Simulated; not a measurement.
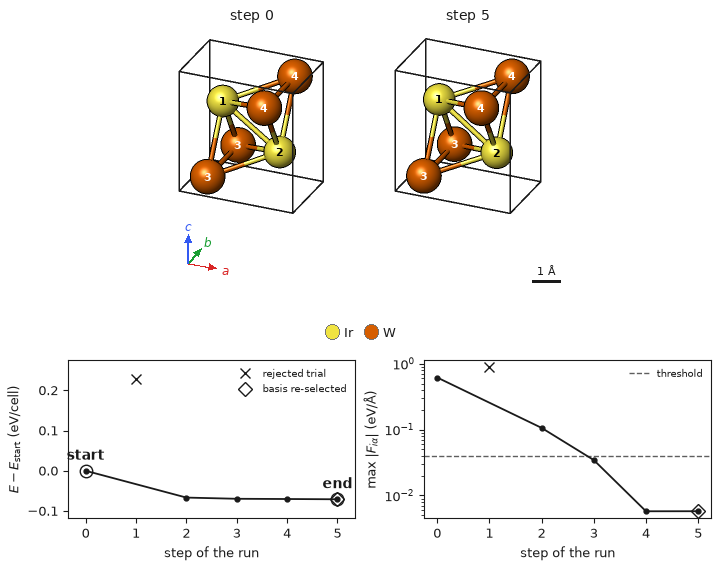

First and last geometry of a relaxation of solid IrW (built on the database_51 type) (coarse preliminary run), with the history of the run. A ball-and-stick model of the cell of the calculation, seen from a free direction.

Case: structure reported for this formula (Pmma, No. 51).

Method: DFT PBE, scalar-relativistic, plane waves, PAW.

The input:
```yaml
crystal:
  lattice:
    - [4.452, 0.0, 0.0]
    - [0.0, 2.76, 0.0]
    - [0.0, 0.0, 4.811]
  atoms:
    - { symbol: Ir, position: [0.25, 0.5, 0.667] }
    - { symbol: Ir, position: [0.75, 0.5, 0.333] }
    - { symbol: W, position: [0.25, 0.0, 0.167] }
    - { symbol: W, position: [0.75, 0.0, 0.833] }
basis:
  ecutwfc: 420
kpoints:
  mp_grid: { grid: [4, 6, 4] }
hamiltonian:
  xc: pbe
scf:
  occupations: { method: gaussian, width: 0.1 }
  lower_state_search: "off"
output:
  forces: true
  stress: true
  eigenvalues: true
relax:
  adjacent_minimum: "off"
  f_tol: 0.04
  max_steps: 70
  cell: { stress_tol: 0.4 }
```

Run as
```bash
dft run input.yaml --threads 1 --pin off --max-ram 2560MiB --backend cpu --events-out ev --progress --plain --runs-dir out
```

> What do the curves and the structures tell?

It converged. Over 3 accepted moves (5 points after the start) the energy falls by 70.9 meV per cell of the calculation. The largest force component goes from 0.62 to 0.0058 eV/Å. Pressure: 8.13 GPa at the start and −0.05 GPa at the end. The line search rejected the trial step at point 1 of the run. At 1 point the geometry stayed and the basis and grid were re-selected for the new cell (energy shift of 0.7 meV per cell of the calculation at most each time). The largest moves relative to the cell, 0.036 Å, are those of Ir1 and Ir2. Ir1 goes along +c. By element the largest moves are Ir 0.036 Å, W 0.026 Å. The volume changes by +2.4 %, with a 4.452 → 4.504 Å (+1.2 %), b 2.760 → 2.770 Å (+0.4 %), c 4.811 → 4.851 Å (+0.8 %). Among the contacts that change: Ir1–Ir2 2.745 → 2.816 Å, W3–W4 2.745 → 2.805 Å, Ir1–W3 2.773 → 2.801 Å, Ir1–Ir1 2.760 → 2.770 Å. The space group stays Pmma (No. 51). The run took 22 s on 1 thread of Intel(R) Xeon(R) Platinum 8488C (Sapphire Rapids), with other jobs on the host, peak memory 0.42 GiB.

Limits of the set-up: the k-point mesh is coarse for a cell with partly filled bands.
